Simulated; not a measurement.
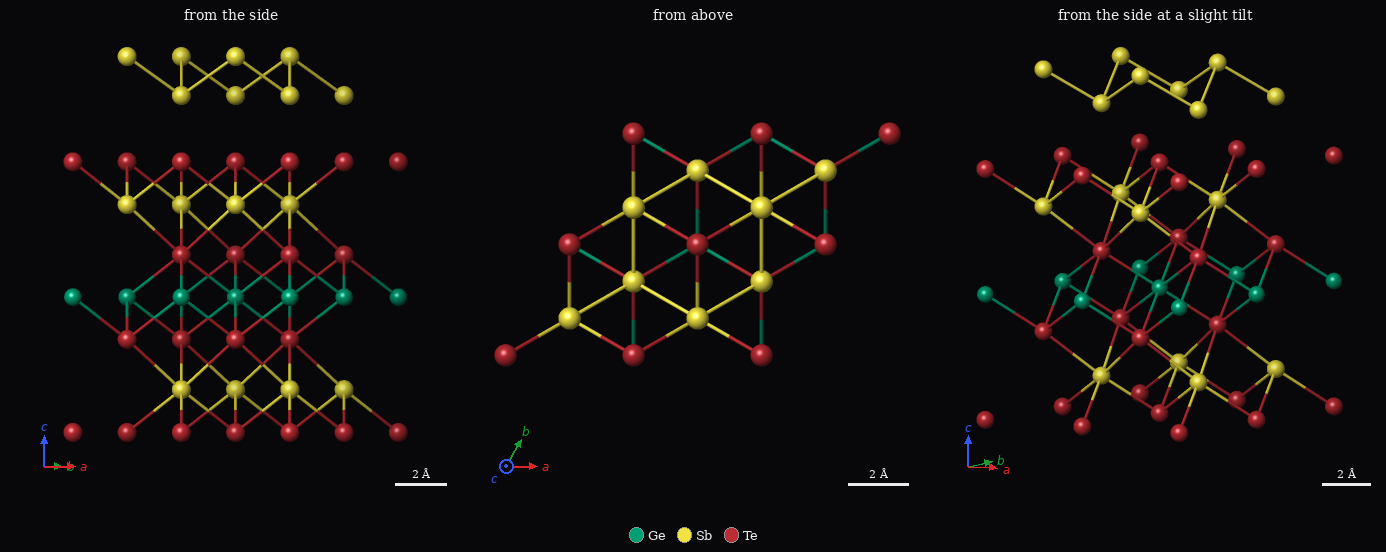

A ball-and-stick picture of a periodic slab, seen from the side, from above and from the side at a slight tilt. The surface normal points up in side views; the vacuum is left out. 2×2 cells are drawn in the plane, with atoms at the edges repeated.

The cell holds 1 Ge, 4 Sb, 4 Te.

> With which atoms do the two faces end?

The top face ends in Sb, the bottom face in Te. The faces differ, so the slab can carry a dipole.

> Read the thickness off the scale bar.

About 15 Å from the lowest to the highest atom.

> Write the layer sequence, upper face first.

Nine planes: Sb / Sb / Te / Sb / Te / Ge / Te / Sb / Te.

Its origin is a structure listed in the Materials Project. The crystal was then opened or pressed together across a cut. It went into a calculation with the program.

The PBE single point behind this (9 atoms in its input) needed 15 s (wall time) on 2 threads of AMD EPYC 9R45 (Zen 5), with a peak memory of 1.1 GiB. The host was shared, so the time is rough. The program was a development build.
